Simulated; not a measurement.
A periodic structure is given below.

```
Si Ti
1.0
     3.51705    0.00000    0.00000
     0.00000    3.55562    0.00000
     0.00000    0.00000   28.38289
Si Ti
8 4
Direct
  0.00000 0.25000 0.30195
  0.50000 0.75000 0.30222
  0.00000 0.75000 0.39145
  0.00000 0.25000 0.44787
  0.50000 0.25000 0.53757
  0.00000 0.75000 0.53808
  0.50000 0.75000 0.63062
  0.50000 0.25000 0.69285
  0.50000 0.25000 0.37146
  0.50000 0.75000 0.46786
  0.00000 0.25000 0.60686
  0.00000 0.75000 0.69805
```

> Interpret the file: composition, symmetry and coordination.

Formula: TiSi₂. Counting shared atoms by their share gives 4 Ti, 8 Si, or 12 atoms. Neighbours within bonding distance: Ti 6 to 10 (mean 9.0) and Si 6 to 8 (mean 7.5). Some metal-metal contacts may not be counted. The contacts within bonding distance build TiSi2 layers parallel to (001).

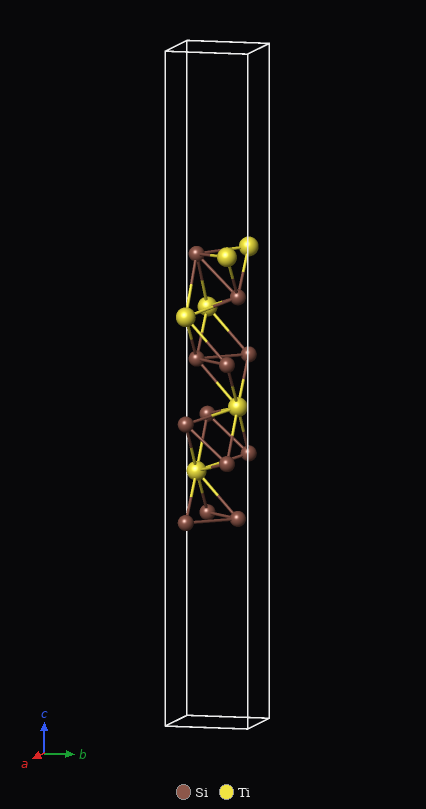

An orthographic ball-and-stick view of the structure, slightly off an axis. The lines enclose the simulation cell; boundary atoms appear with their images. Colours: titanium yellow, silicon brown.

The model was built from a structure based on an entry of the Materials Project, from which, or from its relaxed cell, a slab was cut. The atoms were relaxed in a fixed cell with DFT PBEsol, scalar-relativistic, plane waves, PAW, but for six held in place.

Some atoms or directions were held in place while the rest relaxed, and force components of up to 0.9 eV/Å remain.

Run time: a run of the PBEsol relaxation behind this (12 atoms in its input) needed 4.1 min of wall time on one thread of Intel Xeon Platinum 8375C (Ice Lake), with a peak memory of 0.75 GiB. Launch command: `dft run input.yaml --threads 1 --pin off --max-ram 2560MiB --backend cpu --events-out ev --progress --plain --runs-dir out`. The host was shared, so the time is rough. The program was a development build.
